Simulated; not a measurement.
**Si32N: one change and its effect**

System: Si32N (defect cell, 33 atoms in the cell, total charge +1).
Method of run 1: DFT PBEsol, scalar-relativistic, plane waves, PAW, no spin polarisation.

The structure derives from a Materials Project entry. Text and figures count atoms from 1; the logs count them from 0 in places.

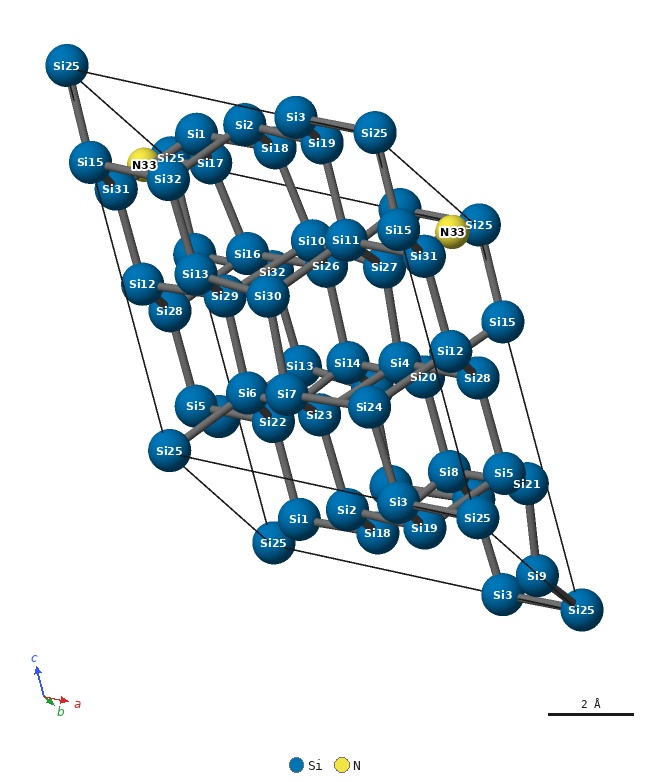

**Figure 1.** The input geometry (ball-and-stick view of the cell of the calculation, seen at an oblique angle; atoms are numbered from 1 in the order of the input). An atom can appear more than once, as a periodic image.

### The input, run 1
```yaml
crystal:
  lattice:
    - [5.4338341026, 5.4338341026, -5.4338341026]
    - [-5.4338341026, -5.4338341026, -5.4338341026]
    - [-5.4338341026, 5.4338341026, 5.4338341026]
  atoms:
    - { symbol: Si, position: [0.2578445021, 0.4853891238, -0.0112669993] }
    - { symbol: Si, position: [0.4981021354, 0.2463078738, -0.0016304282] }
    - { symbol: Si, position: [0.7464159019, 0.007930759, 0.0035637528] }
    - { symbol: Si, position: [0.7483741426, 0.4857235246, 0.4809913467] }
    - { symbol: Si, position: [0.0029713004, 0.4986138017, 0.2411866522] }
    - { symbol: Si, position: [0.2580853661, 0.2580878869, 0.2625034357] }
    - { symbol: Si, position: [0.470091621, -0.0255948588, 0.2278955506] }
    - { symbol: Si, position: [0.7463681828, 0.7500837727, 0.2613656427] }
    - { symbol: Si, position: [-0.0527115044, 0.773658717, 0.0321135784] }
    - { symbol: Si, position: [0.5503434746, 0.5173467257, 0.7708030312] }
    - { symbol: Si, position: [0.7469985078, 0.2268726377, 0.7368007744] }
    - { symbol: Si, position: [0.0004235981, 0.2429341045, 0.4964343184] }
    - { symbol: Si, position: [0.2580644077, 0.0090201018, 0.5115157114] }
    - { symbol: Si, position: [0.4980675058, 0.7448569373, 0.4998082592] }
    - { symbol: Si, position: [0.0029798074, -0.0122836312, 0.7520739324] }
    - { symbol: Si, position: [0.2547556597, 0.737080445, 0.7386370851] }
    - { symbol: Si, position: [0.2187481551, 0.7091174754, -0.0385959936] }
    - { symbol: Si, position: [0.5120163686, 0.499788716, 0.0013991129] }
    - { symbol: Si, position: [0.7464783959, 0.2520016668, -0.0043626993] }
    - { symbol: Si, position: [0.7464411064, 0.7421861516, 0.5054445772] }
    - { symbol: Si, position: [0.001084569, 0.7582547835, 0.2763176411] }
    - { symbol: Si, position: [0.2544836111, 0.4990748787, 0.2451838094] }
    - { symbol: Si, position: [0.4921237483, 0.2363580464, 0.2414549956] }
    - { symbol: Si, position: [0.7380830564, -0.0077128848, 0.2457402508] }
    - { symbol: Si, position: [0.0011431889, 0.0228879012, 0.0117382744] }
    - { symbol: Si, position: [0.5120063891, 0.7479550371, 0.7533163458] }
    - { symbol: Si, position: [0.7845235346, 0.4824712787, 0.735038734] }
    - { symbol: Si, position: [0.0023327401, 0.4909476592, 0.4872638748] }
    - { symbol: Si, position: [0.2683919227, 0.2639346873, 0.5174011394] }
    - { symbol: Si, position: [0.4921038167, -0.012071112, 0.4898312872] }
    - { symbol: Si, position: [-0.0002190302, 0.2322457705, 0.7406845482] }
    - { symbol: Si, position: [0.2545080705, -0.008272383, 0.7525370325] }
    - { symbol: "N", position: [0.0036014208, 0.6510646202, 0.9049223587] }
  host:
    lattice:
      - [0.0, 2.7169170513, 2.7169170513]
      - [2.7169170513, 0.0, 2.7169170513]
      - [2.7169170513, 2.7169170513, 0.0]
    atoms:
      - { symbol: Si, position: [0.25, 0.25, 0.25] }
      - { symbol: Si, position: [0.0, 0.0, 0.0] }
total_charge: 1
basis:
  ecutwfc: 420
  xc_grid: 2
kpoints:
  mp_grid: { grid: [3, 3, 3], shift: [0.0, 0.0, 0.0] }
hamiltonian:
  xc: pbesol
scf:
  occupations: { method: gaussian, width: 0.02 }
output:
  forces: true
  stress: false
  eigenvalues: true
  charged_corrections:
    defect_position: [0.0, 0.5, 0.875]
    epsilon: [[13.2922, 0.0, 0.0], [0.0, 13.2922, 0.0], [0.0, 0.0, 13.2922]]
  write_density: true
  write_potential: true
  elf: true
  volumetric_format: npy
relax:
  adjacent_minimum: "off"
  f_tol: 0.025
  max_steps: 45
```

Command:
```bash
dft run input.yaml --threads 4 --pin off --max-ram 10240MiB --backend cpu --events-out ev --progress --plain --runs-dir out
```

Hardware: 4 threads of Oxide Virtual Turin-like (Zen 5), 32 GiB of memory available, shared host.

### Output, shortened to warnings, some set-up lines, iterations and results (run 1)
```
Basis set: ecut = 420 eV, 12527 PW (Γ), exchange–correlation on 128×128×128 points (8 copies of the dense FFT grid, shifted against one another)
Symmetry: 1 space group operations
k-points: 14 of 27 (time reversal used)
Initial density: superposition of atomic densities (neutral atoms scaled as one to the charged cell's electrons: chi_scale 0, normalization atom), corrected by the library's trained network
[...]
SCF iter   1: F=—  HF=-20271.693912 eV  |F-HF|=—  |Δ(HF+E_count)|=         —  Δρ=5.23e-3  dr2=4.58e-1  ethr=1.77e-3  ⟨swp⟩=6.4  Hψ=6640  notcnv=0  defer=190
SCF iter   2: F=—  HF=-20271.603785 eV  |F-HF|=—  |Δ(HF+E_count)|=   9.01e-2  Δρ=2.51e-3  dr2=6.37e-2  ethr=3.47e-4  ⟨swp⟩=2.9  Hψ=2643  notcnv=0  defer=337
SCF iter   3: F=—  HF=-20271.590082 eV  |F-HF|=—  |Δ(HF+E_count)|=   1.37e-2  Δρ=1.07e-3  dr2=1.06e-2  ethr=4.83e-5  ⟨swp⟩=2.9  Hψ=2084  notcnv=0  defer=370
SCF iter   4: F=—  HF=-20271.588347 eV  |F-HF|=—  |Δ(HF+E_count)|=   1.73e-3  Δρ=3.74e-4  dr2=1.05e-3  ethr=8.04e-6  ⟨swp⟩=2.0  Hψ=2141  notcnv=0  defer=370
SCF iter   5: F=—  HF=-20271.588322 eV  |F-HF|=—  |Δ(HF+E_count)|=   2.56e-5  Δρ=8.83e-5  dr2=6.32e-5  ethr=7.93e-7  ⟨swp⟩=2.0  Hψ=2060  notcnv=0  defer=370
[... 46 lines ...]
SCF iter   3: F=—  HF=-20271.772455 eV  |F-HF|=—  |Δ(HF+E_count)|=   2.03e-4  Δρ=1.13e-5  dr2=6.58e-7  ethr=1.76e-8  ⟨swp⟩=2.0  Hψ=1941  notcnv=0  defer=362
SCF iter   4: F=—  HF=-20271.772455 eV  |F-HF|=—  |Δ(HF+E_count)|=   3.71e-9  Δρ=5.54e-6  dr2=2.29e-7  ethr=7.58e-11  ⟨swp⟩=14.5  Hψ=10928  notcnv=0
SCF iter   5: F=-20271.772455 eV  HF=-20271.772455 eV  |F-HF|=4.13e-9  |Δ(HF+E_count)|=   3.93e-8  Δρ=1.50e-6  dr2=1.39e-8  ethr=7.58e-11  ⟨swp⟩=9.4  Hψ=7993  notcnv=0
SCF 8 converged in 5 iterations: F = -20271.772455 eV  dr2 = 1.39e-8
relax step   8: F+E_penalty+E_count = -20271.77245521 eV  Δ(F+E_penalty+E_count) = -1.143e-4 eV  max|allowed force component| = 1.155e-2 eV/Å  Δτ_max = 0.0051 Å  (5 SCF …
SCF converged after 5 iterations
Free energy (F): -20271.772455 eV
Harris-Foulkes:  -20271.772455 eV  (|F-HF|=4.13e-9)
Internal energy: -20271.772455 eV  (E = F + TS)
E sigma→0 (E₀):  -20271.772455 eV
Entropy (-TS):   -0.000000 eV (-0.000 meV/atom)
Fermi energy:    6.341593 eV
--- Per-component energies (eV) ---
  E_band       = 132.016108
  E_kinetic    = 1413.753567
  E_local      = -1264.069277  (includes V_loc(G=0)·N_el)
  E_nonlocal   = 876.046297
  E_hartree    = 383.891653
  E_xc         = -1801.068072
  E_vxc        = -1563.938464  (∫ρ·V_xc dr)
  E_paw        = -16087.980146  (= ΣΔE_a)
  E_vpaw       = -97.561145  (= ΣTr[D̂ρ^β])
  E_aug_tail   = 0.000286  (compensation charges beyond the density's cutoff)
  E_ewald      = -3793.384804
  E_core_change = 1.038040  (= ΣΔE_core)
  E_smearing   = -0.000000  (= −TS)
  E_closure    = -0.000000  (closes the sum)
  E_deformation_potential = 12.718140  (in the stress; not in F)
  Σ components = -20271.772455   (vs F -20271.772455, Δ=0.00e0)
--- Forces (eV/Å), atoms counted from 1 ---
  atom   1  Si    -0.00035709    -0.00027847    -0.00008064
  atom   2  Si     0.00150002     0.00024844    -0.00073488
  atom   3  Si     0.00097003    -0.00001605    -0.00261715
  atom   4  Si    -0.00138178    -0.00029177     0.00021113
  atom   5  Si    -0.00118675     0.00010033     0.00064363
  atom   6  Si     0.00162791     0.00096301     0.00143413
  atom   7  Si     0.00145376    -0.00423353     0.00383403
  atom   8  Si     0.00088038     0.00253217    -0.00008553
  atom   9  Si     0.00730070     0.00194258    -0.00119857
  atom  10  Si    -0.00175023     0.00118654    -0.00173163
  atom  11  Si    -0.00112476    -0.00042679     0.00066786
  atom  12  Si    -0.00297063     0.00107760    -0.00113683
  atom  13  Si     0.00168306    -0.00161146    -0.00102060
  atom  14  Si     0.00140737     0.00058426     0.00016865
  atom  15  Si    -0.00107837    -0.00049325    -0.00004424
  atom  16  Si    -0.00067445    -0.00012334     0.00060288
  atom  17  Si     0.00097987    -0.00118530     0.00117844
  atom  18  Si    -0.00057700     0.00102552     0.00076191
  atom  19  Si    -0.00085394    -0.00069348     0.00140058
  atom  20  Si    -0.00081300    -0.00126871     0.00082753
  atom  21  Si    -0.00103416    -0.00138763     0.00022984
  atom  22  Si     0.00040763     0.00041058    -0.00047980
  atom  23  Si    -0.00104805    -0.00153119    -0.00049716
  atom  24  Si     0.00172705     0.00094075    -0.00095094
  atom  25  Si    -0.00075351    -0.00031611     0.00138338
  atom  26  Si    -0.00031916    -0.00043341    -0.00068971
  atom  27  Si     0.00274117     0.00264990    -0.00228955
  atom  28  Si     0.00044441     0.00121950     0.00076746
[...]
```

For run 2 the input was changed thus:
```diff
-total_charge: 1
+total_charge: -1
```

What does this change do to the results?

The total energies belong to different systems, so their difference says nothing on which is more stable or more accurate. The gap on the mesh goes from 0.13 to 0.09 eV. A charged cell is computed with a uniform neutralising background, so its energy and pressure depend on the cell and aren't those of a real crystal. The SCF takes 50 iterations over all geometry steps against 40.

### Output, shortened to warnings, some set-up lines, iterations and results (run 2)
```
Basis set: ecut = 420 eV, 12527 PW (Γ), exchange–correlation on 128×128×128 points (8 copies of the dense FFT grid, shifted against one another)
Symmetry: 1 space group operations
k-points: 14 of 27 (time reversal used)
Initial density: superposition of atomic densities (neutral atoms scaled as one to the charged cell's electrons: chi_scale 0, normalization atom), corrected by the library's trained network
[...]
SCF iter   1: F=—  HF=-20258.544035 eV  |F-HF|=—  |Δ(HF+E_count)|=         —  Δρ=6.58e-3  dr2=4.70e-1  ethr=1.77e-3  ⟨swp⟩=6.9  Hψ=6953  notcnv=0  defer=142
SCF iter   2: F=—  HF=-20258.452446 eV  |F-HF|=—  |Δ(HF+E_count)|=   9.16e-2  Δρ=2.88e-3  dr2=7.38e-2  ethr=3.51e-4  ⟨swp⟩=2.4  Hψ=2622  notcnv=0  defer=330
SCF iter   3: F=—  HF=-20258.437482 eV  |F-HF|=—  |Δ(HF+E_count)|=   1.50e-2  Δρ=1.36e-3  dr2=1.97e-2  ethr=5.51e-5  ⟨swp⟩=2.0  Hψ=2066  notcnv=0  defer=367
SCF iter   4: F=—  HF=-20258.433628 eV  |F-HF|=—  |Δ(HF+E_count)|=   3.85e-3  Δρ=3.33e-4  dr2=1.18e-3  ethr=1.47e-5  ⟨swp⟩=2.0  Hψ=2001  notcnv=0  defer=367
SCF iter   5: F=—  HF=-20258.433958 eV  |F-HF|=—  |Δ(HF+E_count)|=   3.30e-4  Δρ=1.27e-4  dr2=1.13e-4  ethr=8.83e-7  ⟨swp⟩=2.2  Hψ=2054  notcnv=0  defer=367
[... 58 lines ...]
SCF iter   4: F=—  HF=-20258.603496 eV  |F-HF|=—  |Δ(HF+E_count)|=   1.89e-4  Δρ=1.03e-5  dr2=7.41e-7  ethr=2.42e-9  ⟨swp⟩=2.0  Hψ=1963  notcnv=0  defer=375
SCF iter   5: F=—  HF=-20258.603496 eV  |F-HF|=—  |Δ(HF+E_count)|=   7.93e-8  Δρ=4.39e-6  dr2=1.44e-7  ethr=5.53e-10  ⟨swp⟩=2.0  Hψ=1962  notcnv=0  defer=375
SCF iter   6: F=-20258.603496 eV  HF=-20258.603496 eV  |F-HF|=1.09e-9  |Δ(HF+E_count)|=   1.15e-8  Δρ=1.02e-6  dr2=8.43e-9  ethr=7.46e-11  ⟨swp⟩=15.1  Hψ=10098  notcnv=0
SCF 9 converged in 6 iterations: F = -20258.603496 eV  dr2 = 8.43e-9
relax step   9: F+E_penalty+E_count = -20258.60349590 eV  Δ(F+E_penalty+E_count) = -9.071e-4 eV  max|allowed force component| = 1.090e-2 eV/Å  Δτ_max = 0.0094 Å  (6 SCF …
SCF converged after 6 iterations
Free energy (F): -20258.603496 eV
Harris-Foulkes:  -20258.603496 eV  (|F-HF|=1.09e-9)
Internal energy: -20258.603488 eV  (E = F + TS)
E sigma→0 (E₀):  -20258.603492 eV
Entropy (-TS):   -0.000008 eV (-0.000 meV/atom)
Fermi energy:    6.636282 eV
--- Per-component energies (eV) ---
  E_band       = 143.982335
  E_kinetic    = 1437.650336
  E_local      = -1273.079080  (includes V_loc(G=0)·N_el)
  E_nonlocal   = 882.274958
  E_hartree    = 392.048617
  E_xc         = -1820.272373
  E_vxc        = -1588.708687  (∫ρ·V_xc dr)
  E_paw        = -16088.854894  (= ΣΔE_a)
  E_vpaw       = -98.252180  (= ΣTr[D̂ρ^β])
  E_aug_tail   = 0.000286  (compensation charges beyond the density's cutoff)
  E_ewald      = -3789.409377
  E_core_change = 1.038040  (= ΣΔE_core)
  E_smearing   = -0.000008  (= −TS)
  E_closure    = 0.000000  (closes the sum)
  E_deformation_potential = -12.718140  (in the stress; not in F)
  Σ components = -20258.603496   (vs F -20258.603496, Δ=0.00e0)
--- Forces (eV/Å), atoms counted from 1 ---
  atom   1  Si    -0.01089527    -0.00500550     0.00027754
  atom   2  Si    -0.00311484    -0.00283680    -0.00232384
  atom   3  Si     0.00339764     0.00690514     0.00503403
  atom   4  Si    -0.00117332     0.00197057     0.00369652
  atom   5  Si     0.00027052     0.00426991     0.00075843
  atom   6  Si     0.00639815    -0.00696851     0.00160349
  atom   7  Si    -0.00510111     0.01007564    -0.00892318
  atom   8  Si     0.00425316    -0.00976229    -0.00732100
  atom   9  Si    -0.00597275    -0.00625950     0.00810693
  atom  10  Si    -0.00392792     0.00650527    -0.00666147
  atom  11  Si    -0.00369158    -0.00630374     0.00014515
  atom  12  Si     0.00075910    -0.00204663     0.00337459
  atom  13  Si     0.00379745     0.00460043     0.00115837
  atom  14  Si    -0.00218210     0.00067124     0.00389166
  atom  15  Si    -0.00108874     0.00224616    -0.00102252
  atom  16  Si    -0.00210985    -0.00218663     0.00460477
  atom  17  Si     0.00172199    -0.00518646     0.00638729
  atom  18  Si     0.00945804     0.00439534    -0.00219228
  atom  19  Si    -0.00018538     0.00431014    -0.00243493
  atom  20  Si     0.00238752     0.00051905    -0.00428196
  atom  21  Si     0.00775002     0.00447062    -0.00606153
  atom  22  Si    -0.00255934    -0.00358241     0.00039960
  atom  23  Si     0.00191832     0.00117712     0.00671170
  atom  24  Si    -0.00416192    -0.00011845     0.00048636
  atom  25  Si    -0.00128217     0.00747131    -0.00643843
  atom  26  Si     0.00603825     0.00195844    -0.00337252
  atom  27  Si    -0.00358980    -0.00816072     0.00862736
  atom  28  Si     0.00089986    -0.00093351    -0.00432264
[...]
```

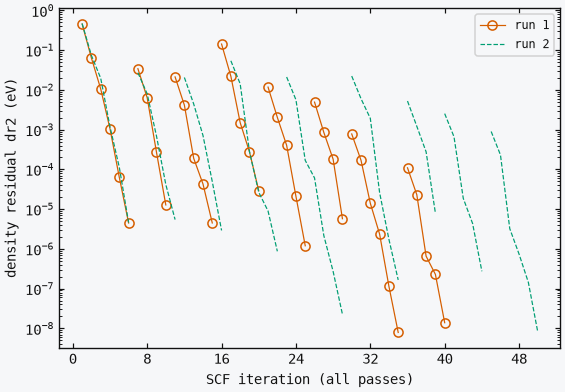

**Figure 2.** Convergence of the two runs: density residual dr2 against the SCF iteration. A break in a curve parts two SCF passes. Run 1 takes 40 iterations in all, and run 2 takes 50.

### The two runs side by side

| quantity | run 1 | run 2 |
| --- | --- | --- |
| outcome | converged | converged |
| free energy per atom (eV) | −614.2961 | −613.8971 |
| gap on the mesh (eV) | 0.13 | 0.09 |
| largest force (eV/Å) | 0.012 | 0.014 |
| SCF iterations | 40 | 50 |
| irreducible k-points | 14 | 14 |
| wall time (shared host) | 3 min | 3.9 min |

For both runs: The cell is charged and computed with a neutralising background, so its energy and pressure depend on the cell and aren't those of a real crystal.
